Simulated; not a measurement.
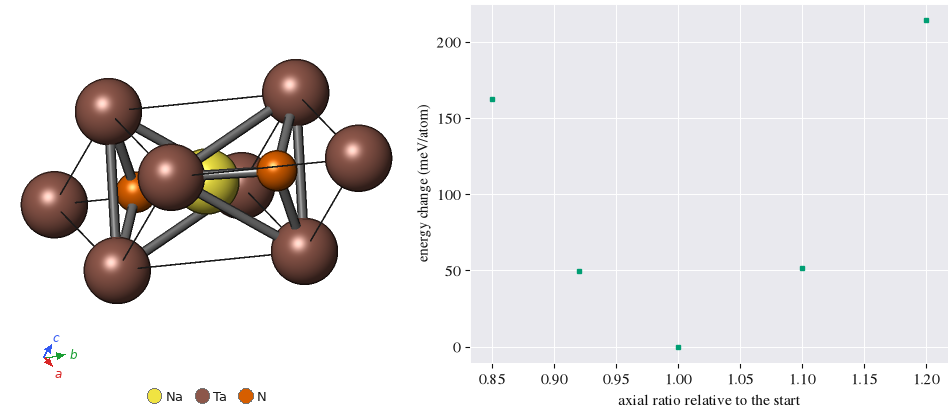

The picture above shows the energy change against relative axial ratio for NaTaN₂, space group R-3m (No. 166). The cell is drawn beside the plot.

The given structure:
```xyz
4
Lattice="1.5623 0.9020 5.6319 -1.5623 0.9020 5.6319 0.0000 -1.8040 5.6319" Properties=species:S:1:pos:R:3 pbc="T T T"
Na    0.0000    0.0000    8.4479
Ta    0.0000    0.0000    0.0000
N     0.0000    0.0000   12.3538
N     0.0000    0.0000    4.5419
```

Calculation: deformation of a crystal at fixed volume, lengths along the axis scaled against those across it, fractional coordinates fixed, by plane-wave density functional theory with PAW datasets, free energies less that of the undisturbed cell; scalar-relativistic. Level: PBEsol, no spin polarisation.

| setting | value |
| --- | --- |
| wave cutoff | 420 eV |
| k mesh | 12×12×12 |
| occupations | Gaussian |
| smearing width | 0.05 eV |
| k shift | (0, 0, 0) (mesh steps) |
| start | as given |
| path | axial |
| axis direction | (0, 0, 1) (Cartesian unit vector) |

Where is the energy change lowest, and are there other minima?

The lowest computed point is at relative axial ratio 1.00 (0 meV/atom), and no other minimum shows.

Caveats: reference crystal is not relaxed; the atomic fractions, and in a volume scan the shape, are frozen while scaling, which makes layered, chain and framework solids too stiff.

Timing: 5 of the runs behind this (PBEsol single point; inputs of 4 atoms) needed 9.1 to 13 s of wall time each (median 9.7 s), on one thread (processor not recorded). The program was a development build.
